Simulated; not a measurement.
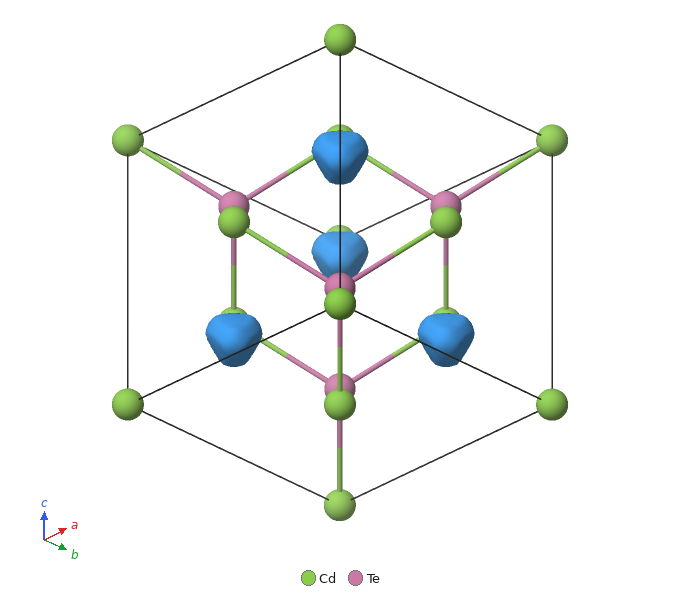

Bond-valence mismatch map for Na+ in CdTe (F-43m, No. 216): the blue surface encloses the points where |V − 1| < 0.5 v.u. (1×1×1 cells, view from a free direction). Pale faces close the region where the drawn box cuts it.

At each point the valence sum V of a Na+ ion is computed from the anions within 5 Å (s = exp((R0 − d)/b), R0 fitted to published crystal structures with b = 0.37 Å; R0: Na+–Te 2.647 Å). Points too close to the other cations are excluded (2.3 Å from Cd). Na+ is a guest here, not part of the formula. This is an empirical screen for pathways, not an energy calculation.

Source of the atomic positions: coordinates from a relaxation with DFT, HSE06, plane waves, PAW.

```cif
data_structure
_symmetry_space_group_name_H-M 'P 1'
_symmetry_Int_Tables_number 1
_cell_length_a 6.5733
_cell_length_b 6.5733
_cell_length_c 6.5733
_cell_angle_alpha 90.000
_cell_angle_beta 90.000
_cell_angle_gamma 90.000
_cell_volume 284.03
loop_
_atom_site_label
_atom_site_type_symbol
_atom_site_fract_x
_atom_site_fract_y
_atom_site_fract_z
_atom_site_occupancy
Cd1 Cd 0.00000 0.00000 0.00000 1
Te1 Te 0.25000 0.25000 0.75000 1
Cd2 Cd 0.00000 0.50000 0.50000 1
Te2 Te 0.25000 0.75000 0.25000 1
Cd3 Cd 0.50000 0.00000 0.50000 1
Te3 Te 0.75000 0.25000 0.25000 1
Cd4 Cd 0.50000 0.50000 0.00000 1
Te4 Te 0.75000 0.75000 0.75000 1
```

Q: How are the low-mismatch regions connected?

A: No path at this level: the regions are isolated pockets that do not connect across cells.

Q: At which mismatch do paths open?

A: No path opens below 0.7 v.u. These are grid estimates, good to about 0.1 v.u.

The HSE06 relaxation behind this (2 atoms in its input) took 42 s of wall time on 2 threads of Arm Neoverse V2. Command: `dft run input.yaml --threads 2 --pin off --max-ram 2211MiB --backend cpu --events-out ev --progress --plain --runs-dir out`. The host was shared, and the program was a development build.
